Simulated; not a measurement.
System: ZrHg₃, space group Pm-3m (No. 221).

Structure:
```yaml
crystal:
  lattice:
    - [4.36520, 0.00000, 0.00000]
    - [0.00000, 4.36520, 0.00000]
    - [0.00000, 0.00000, 4.36520]
  atoms:
    - { symbol: Zr, position: [0.00000, 0.00000, 0.00000] }
    - { symbol: Hg, position: [0.00000, 0.50000, 0.50000] }
    - { symbol: Hg, position: [0.50000, 0.00000, 0.50000] }
    - { symbol: Hg, position: [0.50000, 0.50000, 0.00000] }
```

One of the inputs:
```
crystal:
  lattice:
    - [4.3941094518, 0.0, 0.0]
    - [0.0, 4.3941094518, 0.0]
    - [0.0, 0.0, 4.3941094518]
  atoms:
    - { symbol: Zr, position: [0.0, 0.0, 0.0] }
    - { symbol: Hg, position: [0.0, 0.5, 0.5] }
    - { symbol: Hg, position: [0.5, 0.0, 0.5] }
    - { symbol: Hg, position: [0.5, 0.5, 0.0] }
kpoints:
  mp_grid: { grid: [8, 8, 8] }
  band_path:
    path:
      - [0.0, 0.0, 0.0]
      - [0.0, 0.5, 0.0]
      - [0.5, 0.5, 0.0]
      - [0.0, 0.0, 0.0]
      - [0.5, 0.5, 0.5]
      - [0.0, 0.5, 0.0]
      - [0.5, 0.5, 0.5]
      - [0.5, 0.5, 0.0]
    npoints: 5
scf:
  occupations: { method: fermi_dirac, width: 0.05 }
hamiltonian:
  xc: pbesol
  pseudopotentials: { kind: all_electron, lapw: { basis_error: 0.0005 } }
output:
  forces: true
  stress: true
  eigenvalues: true
```

Command:
```bash
dft run input.yaml --threads 1 --pin off --max-ram 4096MiB --backend cpu --events-out ev --progress --plain --runs-dir out
```

How it was computed, with an electronic-structure code: periodic Kohn-Sham DFT of a crystal at fixed atoms, scaled to the stated factor times the given cell; pressure positive in compression, energy less spherical unpolarised free atoms. Level: PBEsol, no spin-orbit coupling.

| setting | value |
| --- | --- |
| method | all-electron LAPW |
| relativity | scalar |
| k mesh | 8×8×8 |
| occupations | Fermi–Dirac |
| smearing width | 0.05 eV |
| basis error target | 0.5 (meV/atom) |
| nucleus | Gaussian |

V(given) is 20.79 Å³/atom.

Describe the result: the energy less free atoms and pressure against V/V(given). The V/V(given) takes the values 0.96, 0.99, 1.02, 1.06.

The energy less free atoms is −2.5828 eV/atom at V/V(given) 0.96 and −2.5703 eV/atom at 1.06; the lowest computed point is at V/V(given) 0.99 (−2.5926 eV/atom), and no other minimum shows. The pressure falls from 4.368 GPa at V/V(given) 0.96 to −5.265 GPa at 1.06, and changes sign near 1.00.

```tsv
V/V(given)	energy less free atoms (eV/atom)	pressure (GPa)
0.96	-2.5828	4.368
0.99	-2.5926	0.804
1.02	-2.5898	-2.137
1.06	-2.5703	-5.265
```

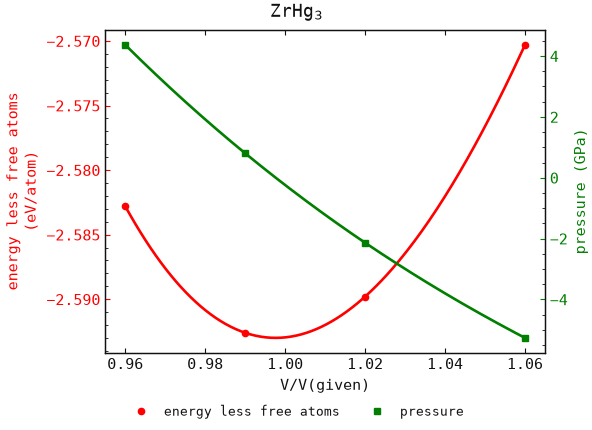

Keep in mind: no spin-orbit coupling on heavy atoms.

Time and hardware: 4 timed runs behind this (inputs of 4 atoms) needed 1.8 min of wall time each, on one thread of Arm Neoverse V1. The hosts were shared, and the program was a development build.
